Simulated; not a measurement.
# Calculations on TiO2

### Relaxation

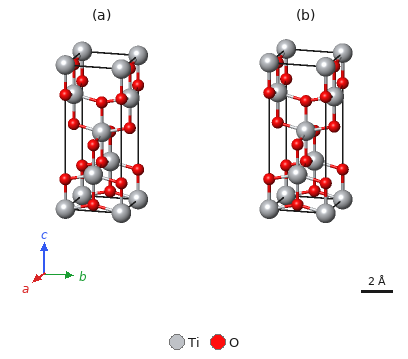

The structure of solid TiO2 (set up in I4_1/amd) before (left) and after (right) a relaxation, at one scale.

Style: ball-and-stick. Shown: the conventional cell (2 times the calculation's cell), slightly off an axis. Lengths and directions refer to the drawn axes.

Level of theory: DFT PBE+U, scalar-relativistic, plane waves, PAW. Settings: plane-wave cutoff 420 eV; k-point mesh 8 × 8 × 8; occupations gaussian; smearing width 0.02 eV; U Ti 4.0 eV; no spin polarisation; cell and atoms relaxed; force threshold 0.005 eV/Å; at most 80 steps.

**Describe what moved and what it gained.**

The largest moves relative to the cell, 0.018 Å, are those of O atoms. Ti stays in place. The drawn cell changes as follows: a = b 3.783 → 3.818 Å (+0.9 %), c 9.615 → 9.775 Å (+1.7 %); the volume changes by +3.6 %. Among the contacts that change: Ti–Ti 3.059 → 3.101 Å, O–Ti 1.936 → 1.958 Å, O–Ti 1.992 → 2.007 Å. The space group stays I4_1/amd (No. 141). Over 5 accepted moves (7 points after the start) the energy falls by 8.2 meV per atom. Largest force component: 0.0065 eV/Å at the start, 0.00022 eV/Å at the end. The pressure goes from 6.72 to 0.02 GPa. At 2 points the geometry stayed and the basis and grid were re-selected for the new cell (energy shift of 2.0 meV per atom at most each time). Cost: 2.3 min on 1 thread of Intel(R) Xeon(R) Platinum 8259CL CPU @ 2.50GHz (Skylake/Cascade Lake), with other jobs on the host, peak memory 0.55 GiB.

### Relaxation

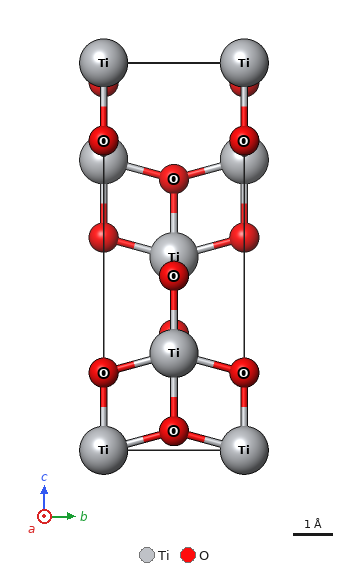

Solid TiO$_{2}$ (set up in I4_1/amd), before the relaxation. A ball-and-stick model of the cell of the calculation, seen along the a axis.

Case: biaxial strain in the a-b plane of -4.5 %; c and atoms relaxed.

The calculation used DFT PBE+U, scalar-relativistic, plane waves, PAW.

Input file:
```yaml
crystal:
  lattice:
    - [3.6461906556, 0.0, 0.0]
    - [0.0, 3.6461906556, 0.0]
    - [0.0, 0.0, 10.039040953]
  atoms:
    - { symbol: Ti, position: [0.0, 0.0, 0.0] }
    - { symbol: Ti, position: [0.0, 0.5, 0.25] }
    - { symbol: Ti, position: [0.5, 0.5, 0.5] }
    - { symbol: Ti, position: [0.5, 0.0, 0.75] }
    - { symbol: O, position: [0.0, 0.5, 0.4504762134] }
    - { symbol: O, position: [0.0, 0.0, 0.2004762134] }
    - { symbol: O, position: [0.0, 0.5, 0.0495237866] }
    - { symbol: O, position: [0.5, 0.5, 0.2995237866] }
    - { symbol: O, position: [0.5, 0.0, 0.9504762134] }
    - { symbol: O, position: [0.5, 0.5, 0.7004762134] }
    - { symbol: O, position: [0.5, 0.0, 0.5495237866] }
    - { symbol: O, position: [0.0, 0.0, 0.7995237866] }
basis:
  ecutwfc: 420
kpoints:
  mp_grid: { grid: [6, 6, 4] }
hamiltonian:
  xc: pbe
  hubbard: { sites: [{ species: Ti, l: d, u_eff: 4.0 }] }
scf:
  occupations: { method: gaussian, width: 0.02 }
output:
  forces: true
  stress: true
  eigenvalues: true
relax:
  adjacent_minimum: "off"
  f_tol: 0.008
  max_steps: 40
  cell: { stress_tol: 0.015, fix: [a, b, gamma] }
```

Command:
```bash
dft run input.yaml --threads 1 --pin off --max-ram 2560MiB --backend cpu --events-out ev --progress --plain --runs-dir out
```

**Where does the relaxation end?**

The largest moves relative to the cell, 0.026 Å, are those of 8 atoms (O5, O6, O7, O8 and others). O7 goes along +c. Ti stays in place. Cell: a = b unchanged at 3.646 Å, c 10.039 → 10.443 Å (+4.0 %). Volume +4.0 %. Among the contacts that change: Ti1–Ti2 3.102 → 3.184 Å, Ti1–O12 2.013 → 2.068 Å, Ti1–O7 1.890 → 1.902 Å. Bond angles that change, for instance: O7–Ti1–O7 149.5° → 146.8°, Ti4–O12–Ti4 149.5° → 146.8°. The space group stays I4_1/amd (No. 141). Over 7 accepted moves (10 points after the start) the energy falls by 13.4 meV per atom. The largest force component goes from 0.15 to under 0.0001 eV/Å. Pressure: 17.24 GPa at the start and 8.56 GPa at the end. At 3 points the geometry stayed and the basis and grid were re-selected for the new cell (energy shift of 2.5 meV per atom at most each time). The run took 4 min on 1 thread of Intel(R) Xeon(R) Platinum 8259CL CPU @ 2.50GHz (Skylake/Cascade Lake), on a shared host, peak memory 0.72 GiB.

After the run, drawn alike:

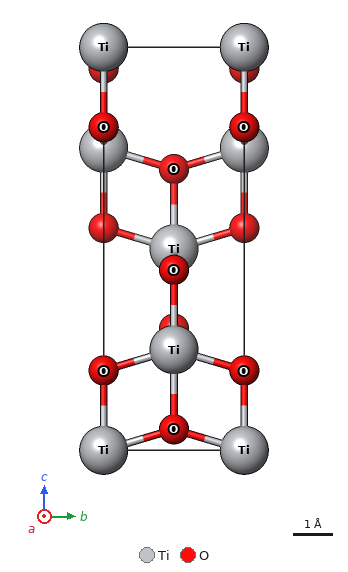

### Series

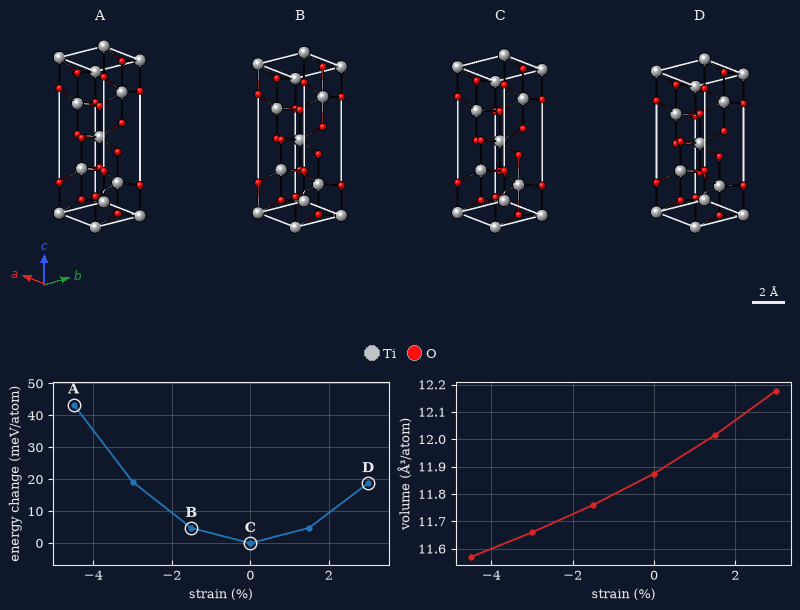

Members of a series of calculations on solid TiO$_{2}$ (set up in I4_1/amd), marked on the first curve. Style: ball-and-stick. Shown: the cell of the calculation, from a free direction.

All numbers below come from DFT PBE+U, scalar-relativistic, plane waves, PAW. Set-up: plane-wave cutoff 420 eV; k-point mesh 6 × 6 × 4; occupations gaussian; smearing width 0.02 eV; U Ti 4.0 eV; no spin polarisation.

Describe the series.

Biaxial strain in the a–b plane, c and atoms relaxed. A (strain −4.5 %): energy change 43.4 meV/atom, volume 11.57 Å³ per atom. B (strain −1.5 %): energy change 4.7 meV/atom, volume 11.76 Å³ per atom. C (strain 0.0 %): energy change 0.0 meV/atom, volume 11.87 Å³ per atom. D (strain 3.0 %): energy change 18.8 meV/atom, volume 12.18 Å³ per atom. The rest compares A with D. Cell: a = b 3.646 → 3.933 Å (+7.9 %), c 10.443 → 9.449 Å (−9.5 %). Volume +5.3 %. Some distances before and after: O–Ti 1.902 → 2.004 Å, O–Ti 2.068 → 1.975 Å.
